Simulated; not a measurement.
# Calculations on NbP

Part 1: Relaxation

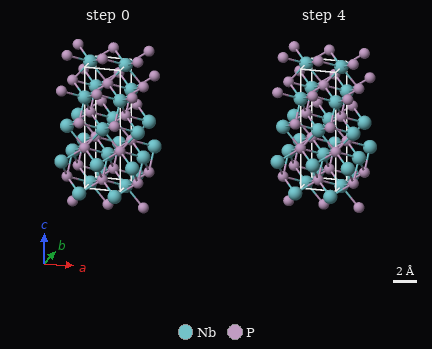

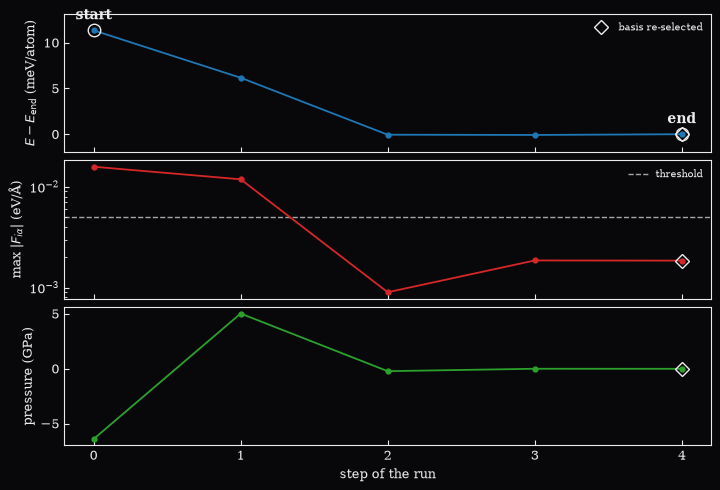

First and last geometry of a relaxation of crystalline NbP (set up in I4_1md), with the history of the run. The picture is a ball-and-stick view of the conventional cell (2 times the calculation's cell), seen from a free direction. Lengths and directions refer to the drawn axes.

Method: DFT PBEsol, scalar-relativistic, plane waves, PAW. Settings: plane-wave cutoff 420 eV; k-point mesh 18 × 18 × 18; occupations gaussian; smearing width 0.1 eV; no spin polarisation; cell and atoms relaxed; force threshold 0.005 eV/Å; at most 80 steps.

What do the curves and the structures tell?

Answer. It converged. No atom moves by more than 0.005 Å relative to the cell. The drawn cell changes as follows: a = b 3.350 → 3.320 Å (−0.9 %), c 11.480 → 11.290 Å (−1.7 %); the volume changes by −3.4 %. Among the contacts that change: Nb–Nb 3.323 → 3.275 Å, Nb–P 2.553 → 2.525 Å. The space group stays I4_1md (No. 109). After 3 accepted moves (4 points after the start) the energy has fallen by 11.3 meV per atom. Largest force component: 0.016 eV/Å at the start, 0.0019 eV/Å at the end. Pressure: −6.41 GPa at the start and −0.01 GPa at the end. The SCF was repeated once at an unchanged geometry on a basis and grid sized afresh for the cell, which shifted the energy by 0.1 meV per atom at most.

Part 2: Scan

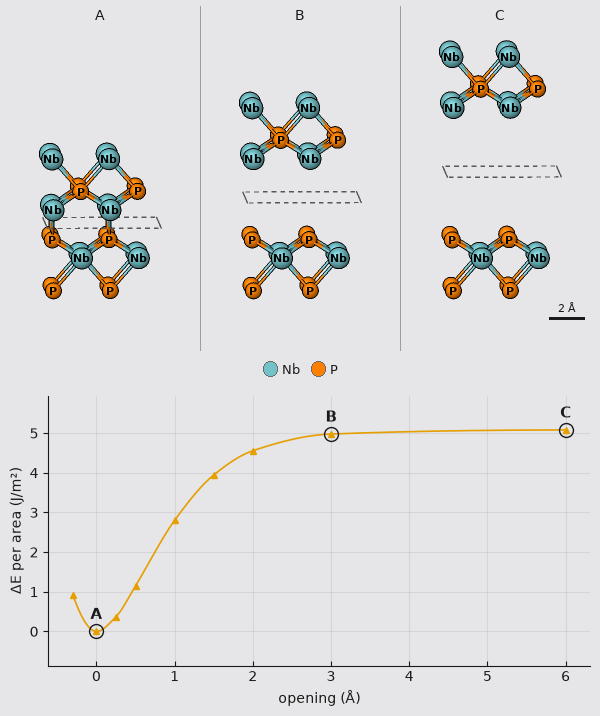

Energy scan for solid NbP (I4_1md), in which the crystal is pulled apart rigidly along the normal of the (0 0 1) plane of the conventional cell, at a cut between a plane of P below and one of Nb above, 1.89 Å apart. One cut stands in each cell, which starts 11.3 Å high; nothing is relaxed, and the dashed outline marks the cut. The lettered frames are marked on the plot. Style: ball-and-stick. Shown: the layers on both sides of the cut, from the side, nearly along the cut plane.

Level of theory: DFT PBEsol, scalar-relativistic, plane waves, PAW. Settings: plane-wave cutoff 420 eV; k-point mesh 14 × 14 × 4; occupations gaussian; smearing width 0.15 eV; no spin polarisation. Energies (free energies at the smearing named) are counted from the relaxed crystal.

### Describe the profile.

At the widest opening, 6.00 Å, the energy has risen by 5.08 J/m², where the curve has levelled off: this is the ideal work of separation, the sum of the two unrelaxed surface energies of a slab 11.3 Å thick. The steepest rise lies between 0.50 Å and 1.00 Å, with a mean traction of about 33 GPa. Pressing the cut together by 0.30 Å costs 0.91 J/m².

The computed points:

| opening (Å) | ΔE per area (J/m²) |
| --- | --- |
| −0.30 | 0.91 |
| 0.00 | 0.00 |
| 0.25 | 0.37 |
| 0.50 | 1.15 |
| 1.00 | 2.80 |
| 1.50 | 3.94 |
| 2.00 | 4.56 |
| 3.00 | 4.98 |
| 6.00 | 5.08 |

Part 3: Scan

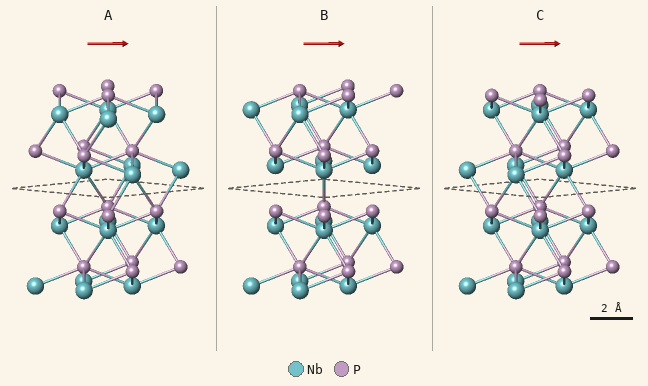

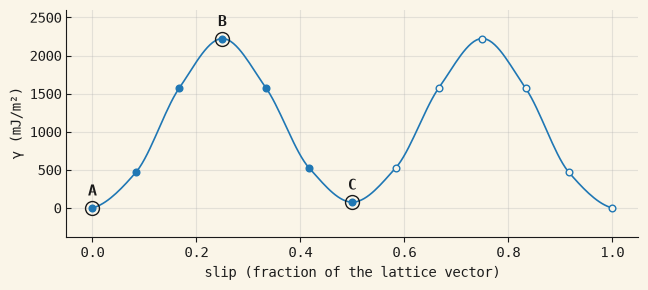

A scan of solid NbP (I4_1md): the crystal above a cut along the (0 0 1) plane of the conventional cell (between a plane of P below and one of Nb above, 1.89 Å apart) is slid rigidly by fractions of an in-plane lattice vector 4.70 Å long (a generalised stacking fault). One cut stands in each cell, which starts 11.3 Å high; nothing is relaxed, and the dashed outline marks the cut, the arrow on top the direction of slip. The lettered frames are marked on the plot. Hollow markers are points alike by symmetry, not computed again. A ball-and-stick model of the layers on both sides of the cut, seen from the side, nearly along the cut plane.

These are results of DFT PBEsol, scalar-relativistic, plane waves, PAW, not measurements. Settings: plane-wave cutoff 420 eV; k-point mesh 14 × 14 × 4; occupations gaussian; smearing width 0.15 eV; no spin polarisation. Energies (free energies at the smearing named) are counted from the relaxed crystal.

Q: Read off the main features of the energy profile.

A: The curve starts and ends at zero, since a full lattice vector restores the crystal. Its highest computed point is 2223 mJ/m² at slip 0.25 and 0.75. The local minimum at 0.50 (76 mJ/m²) is a metastable fault on this line; the lower of the two humps that part it from the perfect crystal is 2223 mJ/m² high. The path is symmetric about half-way. Relaxation across the fault would lower the values.

Wall time of the runs, where recorded: PBEsol single point (15 runs, 8 atoms), 18 to 54 s each on 2 threads of Intel Xeon Platinum 8488C (Sapphire Rapids); PBEsol cell relaxation (4 atoms), 6.3 min on one thread of Intel Xeon Platinum 8259CL (Skylake/Cascade Lake). Launch command of the longest: `dft run input.yaml --threads 1 --pin off --max-ram 2560MiB --backend cpu --events-out ev --progress --plain --runs-dir out`. The times give a sense of scale, and aren't a controlled comparison. The hosts were shared with other jobs. The program was a development build.
